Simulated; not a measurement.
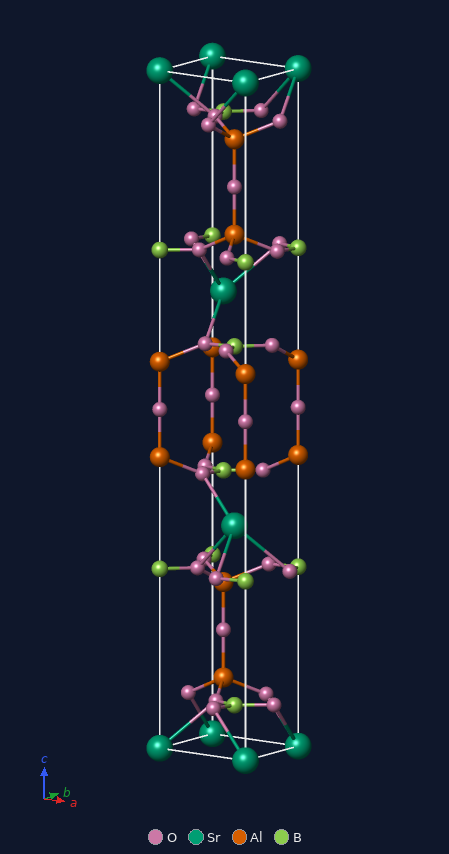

Ball-and-stick drawing of the structure, looking slightly off an axis. The edges of the conventional unit cell are marked. Cell: a = 4.91 Å, b = 4.91 Å, c = 23.98 Å, α = 90.00°, β = 90.00°, γ = 120.00°.

The picture shows a structure as deposited in the Crystallography Open Database, scaled to 100.6 % of the listed volume; the geometry isn't optimised. It went into a calculation with the program.

Q: What structure is drawn here?

A: The solid is SrAl2B2O7. The symmetry is that of R32 (No. 155), on a rhombohedral (trigonal R) lattice. The cell has 36 atoms, namely 3 Sr, 6 Al, 6 B, 21 O. Sr is surrounded by six O in a trigonal prismatic arrangement at about 2.6 Å. Al is coordinated by four O in a tetrahedral arrangement at about 1.7 Å. The coordination shell of B holds three O in a trigonal planar arrangement at about 1.4 Å. O takes two kinds of site: 3b with two Al in a linear arrangement at about 1.7 Å; 18f with one Sr, one Al and one B (about 2.6 Å to Sr, 1.7 Å to Al, 1.4 Å to B). With all bonds counted the structure is a three-dimensional framework. Leaving out the bonds to Sr, what remains is Al2B2O7 layers parallel to (001).

Run with DFT, PAW plane waves, PBE and these settings: a basis cut at 420 eV, k-points about 0.25 Å⁻¹ apart, Gaussian smearing of 0.079 eV, no spin polarisation.

Q: Predict the gap.

A: An insulator at this level, with a gap of 4.17 eV on the k-mesh.

Q: What charge does Bader's analysis assign to each element?

A: Sr +1.65 e; Al +2.55 e; B +2.35 e; O -1.66 to -1.63 e.

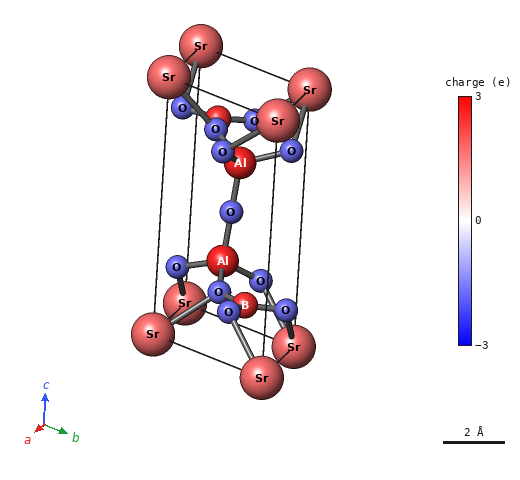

The atoms coloured by those charges. The run's cell of 12 atoms is drawn, so axes and origin can differ from the first picture.

Q: Is this an equilibrium geometry for the method given?

A: No. The largest force is 2.02 eV/Å. The pressure is 3.2 GPa, so the cell would expand.

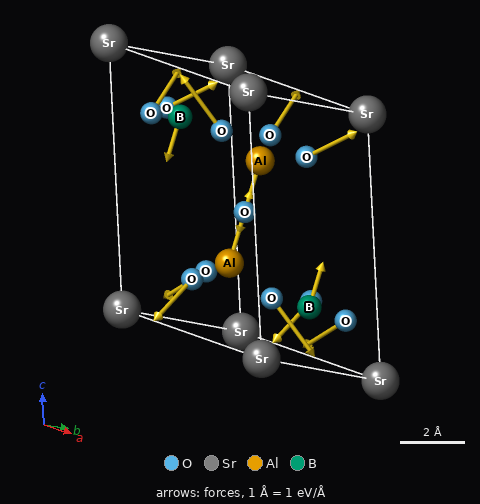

The forces as arrows. The run's cell of 12 atoms is drawn, so axes and origin can differ from the first picture.

Cost: the run behind this (12 atoms in its input) took 2.4 min on one thread of Arm Neoverse V2. Command: `dft run input.yaml --threads 1 --pin off --max-ram 2560MiB --backend cpu --events-out ev --progress --plain --runs-dir out`. The host was shared, so the time is rough. The program was a development build.
